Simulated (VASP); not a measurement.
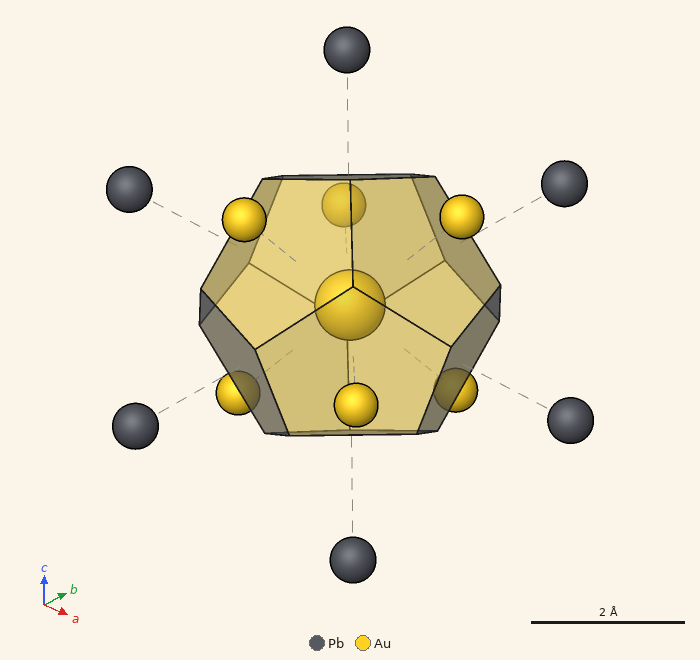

Voronoi–Dirichlet polyhedron, computed geometrically; every face belongs to one neighbour and no atomic radii are used. Central atom: Au (16d) in PbAu2; faces take the colour of the neighbour behind them. Source: the geometry relaxed with VASP, VASP Kohn-Sham DFT of a periodic cell, PBE, VASP PAW PBE potentials, minimal.

PbAu2, space group Fd-3m:1 (No. 227), a = 8.101 Å, b = 8.101 Å, c = 8.101 Å, α = 90.00°, β = 90.00°, γ = 90.00°

```
site  Wyckoff       x       y       z
  Pb       8a  0.2500  0.2500  0.2500
  Au      16d  0.3750  0.6250  0.3750
```

Q: What is the volume of this Voronoi cell?

A: 20.6 Å³, against a mean of 22.2 Å³ per atom in this structure.

Q: Tabulate the neighbours by distance and solid angle.

A:
```csv
neighbour,faces,distance (Å),solid angle (% of sphere)
Au,6,2.86,61.8
Pb,6,3.36,38.2
```

Timing: the PBE cell relaxation behind this (6 atoms in its input) needed 4.7 min on one MPI rank of Intel Xeon Platinum 8259CL (Skylake/Cascade Lake). Command: `mpirun -np 1 vasp_std > vasp.out`. The host was shared with other jobs.
